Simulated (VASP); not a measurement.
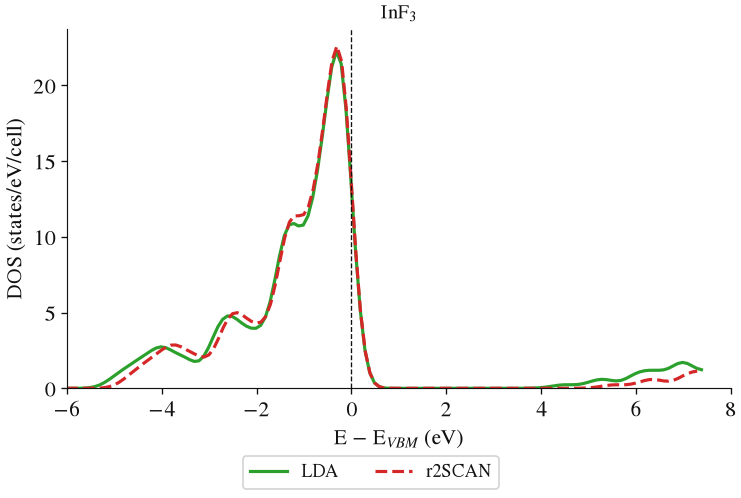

Total densities of states of InF₃, space group R-3c, 8 atoms in the primitive cell (a = 5.204 Å, c = 14.723 Å (hexagonal axes)), by two methods on the same cell. The DOS curves are built from the levels of the k mesh with Gaussians 0.55 eV wide, which also blur the band edges; ripples of that width can come from the mesh. Each is counted from its own valence-band top.

### How do the methods compare?

LDA gives a gap of 4.01 eV and r2SCAN gives a gap of 5.07 eV.

Settings. LDA: VASP PAW LDA potentials, release 64 (In_d, F), no spin polarisation, no spin-orbit coupling, 6×6×6 k mesh, 520 eV cutoff, Gaussian smearing of 0.02 eV (VASP 6.6.1). r2SCAN: VASP PAW PBE potentials, release 64 (In_d, F), no spin polarisation, no spin-orbit coupling, 6×6×6 k mesh, 520 eV cutoff, Gaussian smearing of 0.02 eV (VASP).

Gaps are the smallest over all k points computed. The cell is at −4 GPa in LDA and 0 GPa in r2SCAN. LDA, GGA and most meta-GGA functionals understate gaps. The cell comes from a database of computed structures, and whether it is the stable form of this composition wasn't checked. r2SCAN: the PAW data sets were made with another functional.

Wall time of the runs with 8 atoms in the input: LDA band structure, 3.6 min; r2SCAN band structure, 13 min. They ran on 2 MPI ranks of Intel Xeon 6975P-C (Granite Rapids). Launch command: `mpirun -np 2 vasp_std > vasp.out`. Each time covers all that its run computed. The hosts were shared, so the times are rough.
